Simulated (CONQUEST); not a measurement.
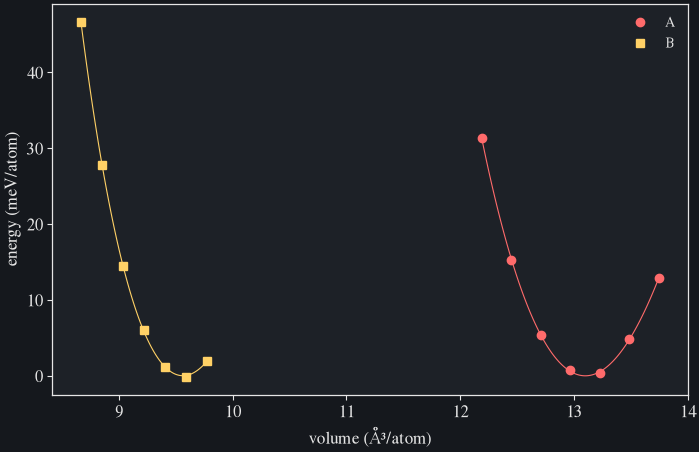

The figure compares two calculations of the energy against volume, each curve from its own zero. The first is for MgO, space group Fm-3m (No. 225).

The cell holds 4 atoms.

How it was computed, with CONQUEST 1.3: DFT in numerical atomic orbitals with pseudopotentials, no spin polarisation; energies at scaled volumes of the given cell, shape and fractions fixed, counted from the fit's minimum, third-order Birch-Murnaghan fit. Level: PBEsol.

k mesh 9×9×6; occupations Fermi–Dirac; smearing width 0.05 eV; potentials PseudoDojo NC PBEsol; program settings basis DZP, grid points 32,32,48.

In the second, Mg is replaced by Cd on all its sites, which gives CdO in the same structure. The second calculation uses k mesh 8×8×6.

Which of A and B is the second calculation, and what did the change do?

Answer. A. The equilibrium volume rises from 9.56 to 13.10 Å³/atom (+37 %) and the bulk modulus hardly changes (139 and 141 GPa).

V0 and the bulk modulus come from third-order Birch–Murnaghan fits.

Of two timed runs behind this (PBEsol equation of state), the shorter took 8.8 min of wall time and the longer 9 min, on one thread of AMD EPYC 9R45 (Zen 5) or Intel Xeon 6975P-C (Granite Rapids). The hosts were shared with other jobs.
